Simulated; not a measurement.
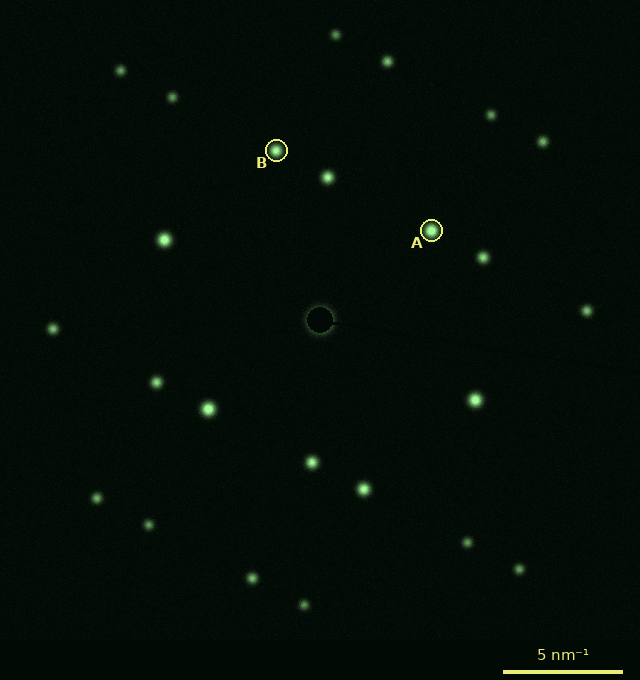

Kinematic zone-axis pattern, calculated for 100 keV electrons with B = 0.3 Å². Two individuals of a reflection twin are superposed (a geometric construction: whether this twin forms is not tested; the second individual is smaller and so fainter). Crystal: Nb, space group Im-3m (No. 229), a = 3.321 Å, zone axis [210]. Structure: the end point of a relaxation with DFT, revPBE, plane waves (420 eV) with PAW, scalar-relativistic.

In the first individual spot A is 0 0 -2 and spot B is -1 2 -1.

Question: Find the twin plane.

Answer: (1-2-1). The spot positions of the combined pattern are mirror-symmetric about the row through 1 -2 -1 (d = 1.356 Å), which both individuals share, while a single individual has only symmetry 2mm without that mirror line. Friedel's law adds the mirror line at right angles, so a twin on (1-25) would give the same picture; the more widely spaced plane was used.

Question: Which other reflections coincide?

Answer: Within the frame only the reflections of the common row coincide.

A run of the revPBE relaxation behind this took 3.9 s of wall time on 4 threads (processor not recorded). The program was a development build.
